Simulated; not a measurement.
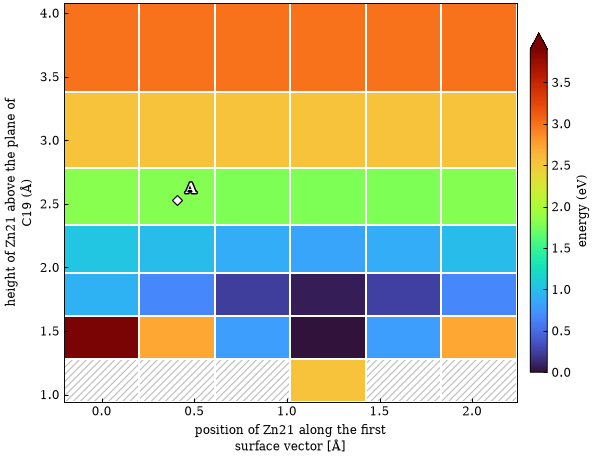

Zn on a C(110) slab cut from the Fmmm phase, its upper half relaxed before the scan (20 atoms of substrate and one adsorbate in a 2 × 1 cell). 
- Zn is moved along a line over the surface and along the normal, above a rigid substrate.
- Coordinates scanned: (1) position of Zn21 along the first surface vector, from above C19; (2) height of Zn21 above the plane of C19.
- Grid: 6 × 7 points. At 5 points there is no value (left out of the scan, as a rule where atoms come close).
- Points are written as (first, second).
- Energies: eV, counted from the lowest grid point.
- All numbers below come from an electronic-structure code, DFT LDA, scalar-relativistic, plane waves, PAW. Settings: cutoff 420 eV, k-mesh 6×4×1, gaussian smearing 0.1 eV, no spin polarisation.

In the figure: one coloured cell a grid point, one colour for all values above the top of the scale, hatched blanks where no value was computed, the point A.

Which way does the force act at A, and how strong is it?

A, at (0.41 Å, 2.53 Å), is not a stationary point. The computed force is 0.064 eV for each Å towards larger values of the first coordinate and 1.9 eV for each Å towards smaller values of the second coordinate.

PAW datasets: the set soft_1.

The run behind this (21 atoms in its input) took 74 min of wall time on one thread of Arm Neoverse V2. Command: `dft run input.yaml --threads 1 --pin off --max-ram 3072MiB --backend cpu --events-out ev --progress --plain --runs-dir out`. The host was shared, and the program was a development build.
